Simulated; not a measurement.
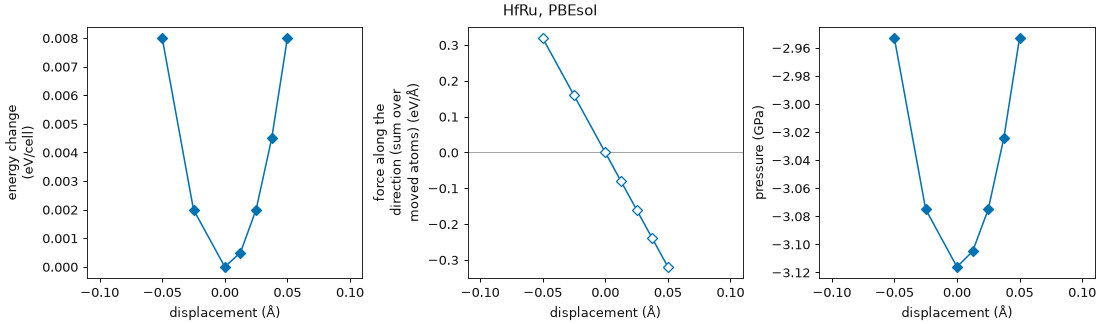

Plotted: energy change, force along the direction (sum over moved atoms) and pressure against displacement for HfRu, space group Pm-3m (No. 221).

Structure:
```
CELL_PARAMETERS angstrom
3.22500 0.00000 0.00000
0.00000 3.22500 0.00000
0.00000 0.00000 3.22500
ATOMIC_POSITIONS crystal
Hf 0.00000 0.00000 0.00000
Ru 0.50000 0.50000 0.50000
```

Method: all atoms of one element of a crystal moved along a line, all else fixed, by plane-wave density functional theory with PAW datasets, free energies less that of the undisturbed cell, pressure positive in compression; scalar-relativistic. Level: PBEsol, no spin polarisation.

| setting | value |
| --- | --- |
| wave cutoff | 420 eV |
| k mesh | 14×14×14 |
| occupations | Gaussian |
| smearing width | 0.15 eV |
| k shift | (0, 0, 0) (mesh steps) |
| start | as given |
| moved element | Ru |
| direction | (1, 0, 0) (Cartesian unit vector) |

The points at displacement −0.075, −0.025, 0.05 and 0.1 follow from computed ones by symmetry.

The points at displacement −0.1000 Å, −0.0750 Å, 0.0625 Å, 0.0750 Å, 0.0875 Å and 0.1000 Å are left out of the plot. What values does the calculation give there?

| displacement (Å) | energy change (eV/cell) | force along the direction (sum over moved atoms) (eV/Å) | pressure (GPa) |
| --- | --- | --- | --- |
| −0.1000 | 0.0319 | 0.64 | −2.472 |
| −0.0750 | 0.0180 | 0.48 | −2.752 |
| 0.0625 | 0.0125 | −0.40 | −2.862 |
| 0.0750 | 0.0180 | −0.48 | −2.752 |
| 0.0875 | 0.0244 | −0.56 | −2.621 |
| 0.1000 | 0.0319 | −0.64 | −2.472 |

Limits of the calculation: reference crystal is not relaxed.

Cost: 9 of the runs behind this (PBEsol single point; inputs of 2 atoms) took 9.7 to 33 s of wall time each (median 16 s), on one thread of Arm Neoverse V1 or virtual AMD Turin (Zen 5). Launch command: `dft run input.yaml --threads 1 --pin off --max-ram 2560MiB --backend cpu --events-out ev --progress --plain --runs-dir out`. The hosts were shared, so the times are rough. The program was a development build.
